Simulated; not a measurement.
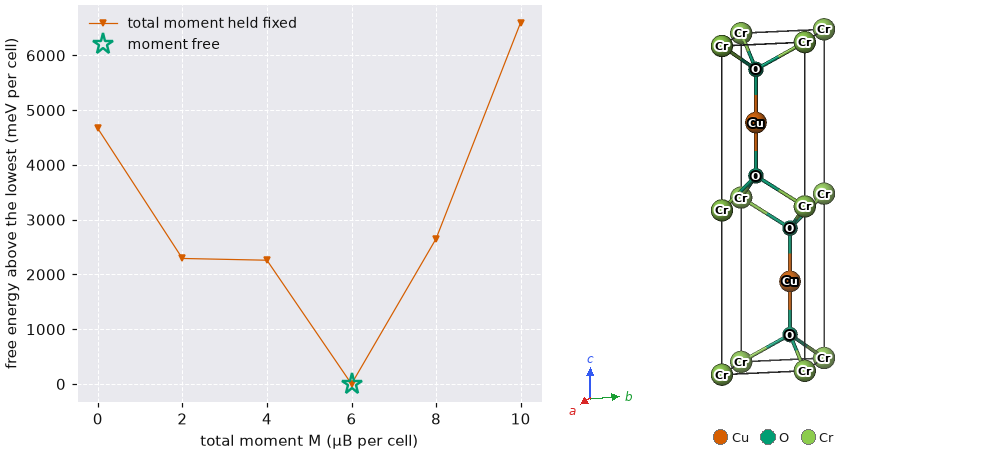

Beside the plot: the structure in its conventional cell.

Fixed-spin-moment scan.
CrCuO$_{2}$ (P6_3/mmc, 8 atoms in the cell); DFT, r2SCAN, PAW, plane waves, scalar-relativistic; cutoff 500 eV, 6×6×2 k-mesh, Fermi–Dirac smearing of 0.05 eV, collinear spins.

> Which total moment is preferred in this cell?

Among the held moments the energy is lowest at M = 6 μB. The best free run ends at M = 6.0 μB, level with the bottom of the curve. Antiparallel orders weren't tried, and these are the states found from these starts; lower ones may exist.

> How far does the point at M = 0 lie above the minimum?

About 4700 meV per cell. That run is non-magnetic, so this is the energy of forming the moments, not the difference to an antiparallel order, which the scan doesn't reach.

Cost: 8 timed runs behind this (inputs of 8 atoms) took 4.8 to 20 s of wall time each (median 14 s), on 2 threads (processor not recorded). The program was a development build.
